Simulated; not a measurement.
Cell and atoms:

```
Si O
1.0
     5.26183    0.00000    0.00000
     2.62435    6.52285    0.00000
     2.53994    0.48721    6.61616
Si O
4 8
Direct
  0.90939 0.93266 0.23883
  0.41350 0.74116 0.43143
  0.09061 0.06734 0.76117
  0.58650 0.25884 0.56857
  0.74129 0.13450 0.36643
  0.25871 0.86550 0.63357
  0.19610 0.79776 0.30046
  0.30078 0.20273 0.70778
  0.80390 0.20224 0.69954
  0.69922 0.79727 0.29222
  0.00000 0.00000 0.00000
  0.50000 0.50000 0.50000
```

Question: Characterise the structure given above.

Answer: The solid is SiO2. It is primitive triclinic, space group P-1 (No. 2). Counting shared atoms by their share gives 4 Si, 8 O, or 12 atoms. The polyhedra are SiO4 tetrahedra; they share corners. The neighbours of Si are four O in a tetrahedral arrangement at 1.61 to 1.62 Å. The neighbours of O are two Si at 1.61 to 1.62 Å. The bonds build a three-dimensional framework.

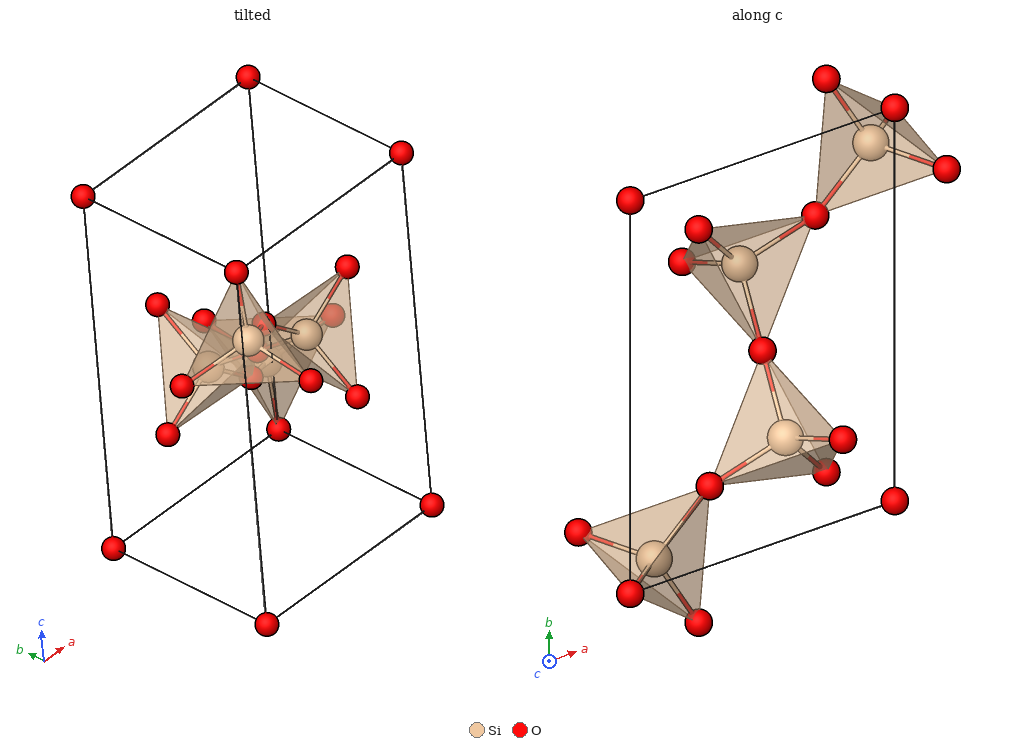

The figure gives a polyhedral picture of the atoms, viewed slightly off an axis and along the c axis. The wireframe shows the conventional unit cell. Some neighbours outside the box are added. Colours: silicon light orange, oxygen red.

Source of the structure: a structure listed in the Materials Project. Later steps of the study changed the cell or its atoms. The atoms were relaxed in a fixed cell with DFT r2SCAN, scalar-relativistic, plane waves, PAW.

Run time: the r2SCAN relaxation behind this (12 atoms in its input) took 88 s of wall time on 2 threads of AMD EPYC 9R45 (Zen 5), with a peak memory of 1.7 GiB. The command was `dft run input.yaml --threads 2 --pin off --max-ram 5120MiB --backend cpu --events-out ev --progress --plain --runs-dir out`. The host was shared, so the time is rough. The program was a development build.
